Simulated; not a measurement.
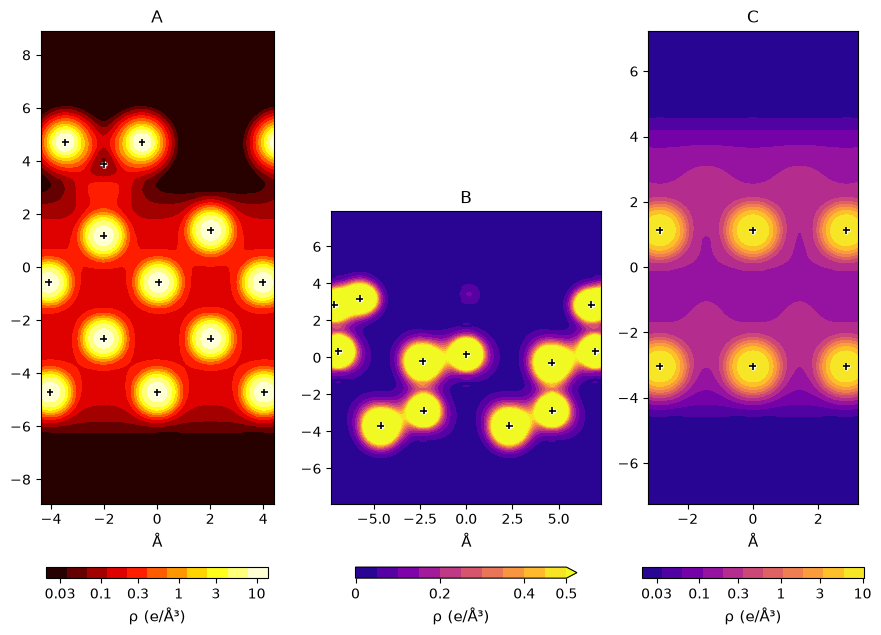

The valence charge density (pseudo) of 3 systems, each on a plane through atoms (crosses mark nuclei in the plane).

These are results of DFT PBE+D3(BJ), scalar-relativistic, plane waves, PAW, not measurements.

System 1: Ga8As8H5C4N (slab), the (110) plane of the calculation cell, a cut from vacuum to vacuum. 

```cif
data_structure
_symmetry_space_group_name_H-M 'P 1'
_symmetry_Int_Tables_number 1
_cell_length_a 8.0267
_cell_length_b 8.0267
_cell_length_c 22.0961
_cell_angle_alpha 90.000
_cell_angle_beta 90.000
_cell_angle_gamma 120.000
_cell_volume 1232.88
loop_
_atom_site_label
_atom_site_type_symbol
_atom_site_fract_x
_atom_site_fract_y
_atom_site_fract_z
_atom_site_occupancy
As1 As 0.50000 0.00000 0.36205 1
As2 As 0.50000 0.50000 0.36205 1
As3 As 0.00000 0.00000 0.36205 1
As4 As 0.00000 0.50000 0.36205 1
Ga1 Ga 0.16667 0.83333 0.39913 1
Ga2 Ga 0.16667 0.33333 0.39913 1
Ga3 Ga 0.66667 0.83333 0.39913 1
Ga4 Ga 0.66667 0.33333 0.39913 1
As5 As 0.68185 0.85129 0.51648 1
As6 As 0.68048 0.32741 0.51733 1
As7 As 0.17228 0.83620 0.51662 1
As8 As 0.14963 0.32475 0.51954 1
Ga5 Ga 0.34354 0.66514 0.53687 1
Ga6 Ga 0.34259 0.17761 0.53744 1
Ga7 Ga 0.83387 0.66507 0.54434 1
Ga8 Ga 0.82821 0.16403 0.57480 1
C1 C 0.13671 0.75381 0.68583 1
C2 C 0.94591 0.61035 0.67328 1
C3 C 0.84248 0.70327 0.65860 1
N1 N 0.96737 0.89870 0.66567 1
C4 C 0.14577 0.93110 0.68025 1
H1 H 0.25665 0.73271 0.69674 1
H2 H 0.88799 0.45571 0.67300 1
H3 H 0.68831 0.64694 0.65628 1
H4 H 0.93347 0.00229 0.65414 1
H5 H 0.26642 0.07616 0.68491 1
```

System 2: Ti (slab), the (100) plane of the calculation cell, a cut from vacuum to vacuum. Relaxed with some atoms held in place (force components of up to 0.5 eV/Å remain on those); computed without spin polarisation.

System 3: Ti16AlF2 (slab), the (110) plane of the calculation cell, a cut from vacuum to vacuum. Relaxed with some atoms held in place (force components of up to 0.6 eV/Å remain on those); computed without spin polarisation.

> Match each panel to its system.

Panel A is system 3, Ti16AlF2: the plane holds Ti, Al and F. Al–F (1.67 Å): ρ is about 0.85 e/Å³ halfway. Panel B is system 1, Ga8As8H5C4N: the plane holds As, Ga and C. Panel C is system 2, Ti: the plane holds Ti. Ti–Ti (2.86 Å): ρ at the midpoint is about 0.2 e/Å³.

Timing: 3 timed runs behind this (PBE+D3(BJ) relaxation; inputs of 16 to 26 atoms) took 27 s to 2.8 min of wall time each, on 4 threads of AMD EPYC 9R45 (Zen 5). Launch command: `dft run input.yaml --threads 4 --pin off --max-ram 10240MiB --backend cpu --events-out ev --progress --plain --runs-dir out`. The hosts were shared, and the program was a development build.
